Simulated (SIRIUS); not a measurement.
**Energy of SrO along an even scaling of the cell**

System: SrO (Fm-3m, 2 atoms in the cell).
Method: Kohn-Sham DFT of a periodic cell, PBEsol, dojo-sr-pbesol-0.4.1-standard, no spin polarisation (SIRIUS 7.10.0).

The 7 runs differ only in the geometry, by an even scaling of the cell at fixed fractional positions. The structure derives from an entry of the Crystallography Open Database.

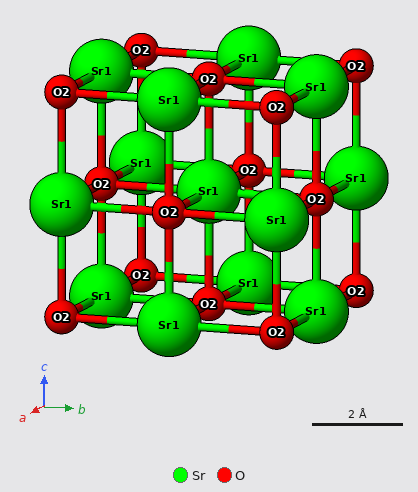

Figure 1. The structure of run 4 (ball-and-stick view of the cell 4 times as large as that of the calculation, set on its symmetry axes, seen slightly off an axis; atoms are numbered from 1 in the order of the input). An atom can appear more than once, as a periodic image.

## Input of run 4
```
{
  "control": {
    "processing_unit": "cpu",
    "verbosity": 2,
    "num_bands_to_print": 15,
    "print_forces": true,
    "print_stress": true
  },
  "parameters": {
    "electronic_structure_method": "pseudopotential",
    "xc_functionals": ["XC_GGA_X_PBE_SOL", "XC_GGA_C_PBE_SOL"],
    "gk_cutoff": 9.2,
    "pw_cutoff": 18.4,
    "ngridk": [9, 9, 9],
    "shiftk": [0, 0, 0],
    "smearing": "fermi_dirac",
    "smearing_width": 0.0018374661,
    "num_bands": 15,
    "num_mag_dims": 0,
    "num_dft_iter": 100,
    "energy_tol": 1e-08,
    "density_tol": 1e-06
  },
  "iterative_solver": {
    "type": "davidson",
    "min_tolerance": 1e-09,
    "tolerance_scale": [0.1, 0.25]
  },
  "mixer": {
    "type": "anderson",
    "beta": 0.7,
    "max_history": 8
  },
  "settings": {
    "tol_ne": 1e-10,
    "pseudo_grid_cutoff": 6.5
  },
  "unit_cell": {
    "lattice_vectors": [
      [0.0, 0.707106781187, 0.707106781187],
      [0.707106781187, 0.0, 0.707106781187],
      [0.707106781187, 0.707106781187, 0.0]
    ],
    "lattice_vectors_scale": 6.8583759662,
    "atom_coordinate_units": "lattice",
    "atom_types": ["Sr", "O"],
    "atom_files": {
      "O": "O.json",
      "Sr": "Sr.json"
    },
    "atoms": {
      "Sr": [
        [0.5, 0.5, 0.5]
      ],
      "O": [
        [0.0, 0.0, 0.0]
      ]
    }
  }
}
```

Command:
```bash
upf_to_json O.upf
upf_to_json Sr.upf
OMP_NUM_THREADS=1 sirius.scf --input=sirius.json --output=out.json --task=0
```

Lattice vectors (Å) and fractional positions of run 4:
```
   0.000000    2.566300    2.566300
   2.566300    0.000000    2.566300
   2.566300    2.566300    0.000000
Sr  0.500000  0.500000  0.500000
O   0.000000  0.000000  0.000000
```

Run 5 has the same physical settings and fractional positions; its lattice vectors (Å) are:
```
   0.000000    2.583296    2.583296
   2.583296    0.000000    2.583296
   2.583296    2.583296    0.000000
```

## Results, with one run withheld

```csv
run,volume per atom (Å³),"free energy per atom, from the lowest run given (meV)",pressure (GPa),gap on the mesh (eV)
1,15.887,14.70,5.71,3.22
2,16.225,5.18,3.31,3.24
3,16.563,0.45,1.17,3.25
4,16.901,0.00,−0.75,3.27
5,17.239,?,?,?
6,17.577,10.20,−4.00,3.29
7,17.915,20.08,−5.38,3.29
```

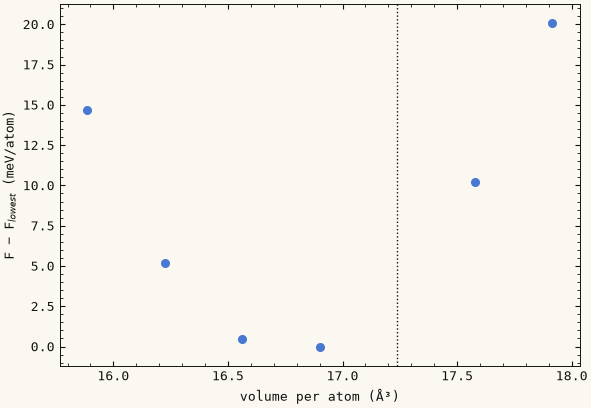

Figure 2. Free energy per atom of the runs given; the dotted line marks run 5.

What should run 5 give?

A cubic polynomial in V^(−2/3) (the Birch–Murnaghan form), fitted to the 6 runs given, misses them by under 0.01 meV per atom. With x = V^(−2/3) − 0.15233 Å⁻², it reads F = −0.25669 − 297.86 x + 4.7443e+05 x² + 8.131e+05 x³ (meV per atom). At run 5 it gives 3.39 meV per atom, and the run itself gives 3.39. The slope of the fit gives a pressure −dF/dV of −2.45 GPa there, and the run prints −2.47 GPa. The fit has its minimum at 16.768 Å³ per atom, where V d²F/dV² gives 94 GPa: the bulk modulus at this level, since symmetry fixes the shape and the positions. The gap on the mesh goes, without turning, from 3.22 eV in run 1 to 3.29 eV in run 7; run 5 has 3.28 eV. These are gaps of this functional on this mesh, which can miss the band edges; they aren't the measured gap.

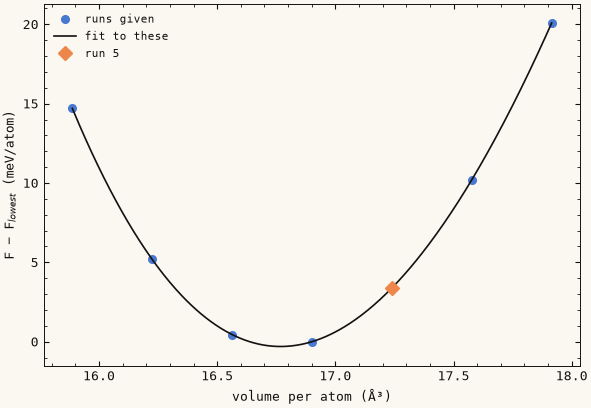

Figure 3. The fit and the withheld run.

## Some lines of the output (run 5)
```
[...]
[find] Total energy                   :     -50.80955748 (Ha),    -101.61911497 (Ry)
[find] Free energy (E-TS)             :     -50.80955748 (Ha),    -101.61911497 (Ry)
[find] band gap (eV)                  :       3.27742040
[find] Efermi                         :       0.32876176
[find] Total energy                   :     -50.80955749 (Ha),    -101.61911499 (Ry)
[find] Free energy (E-TS)             :     -50.80955749 (Ha),    -101.61911499 (Ry)
[find] band gap (eV)                  :       3.27714262
[find] Efermi                         :       0.32875504
[find] Total energy                   :     -50.80955750 (Ha),    -101.61911499 (Ry)
[find] Free energy (E-TS)             :     -50.80955750 (Ha),    -101.61911499 (Ry)
[find] band gap (eV)                  :       3.27705165
[find] Efermi                         :       0.32875373
[find] band gap (eV)                  :       3.27700300
[find] Efermi                         :       0.32874999
```

Timing: 7 timed runs behind this (PBEsol single point; inputs of 2 atoms) took 35 to 40 s of wall time each (median 37 s), on one thread of Arm Neoverse V2. The hosts were shared with other jobs.
